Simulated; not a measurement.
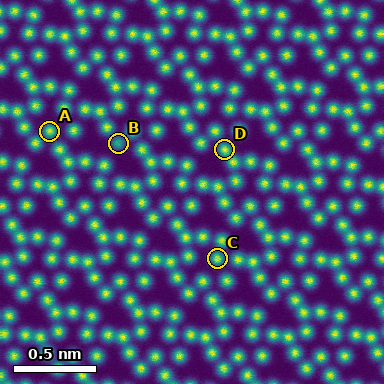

Dark-field STEM-like image of Ge (P4_32_12, No. 96) along [111]. Simulated incoherent Z contrast: every atom adds Z^1.8 spread by a probe of 0.66 Å full width; channelling and multiple scattering are left out. Shot noise and a slight drift were added.

The sample is 3 repeats (33.3 Å) thick. One point defect was put into the perfect crystal, without relaxing the atoms around it. Brightness is counted from the darkest point of the image. Host structure: the geometry relaxed with DFT PBE, scalar-relativistic, plane waves, PAW.

Which ringed column holds the defect, and does it scatter more or less than its equals?

Answer. B; it scatters less. The column holds 3 atoms (Ge) through the sample, and one Ge atom is missing, so its peak drops to about 65 % of that of its equals.

Cost: the PBE cell relaxation behind this (12 atoms in its input) took 3.5 min on one thread (processor not recorded). The program was a development build.
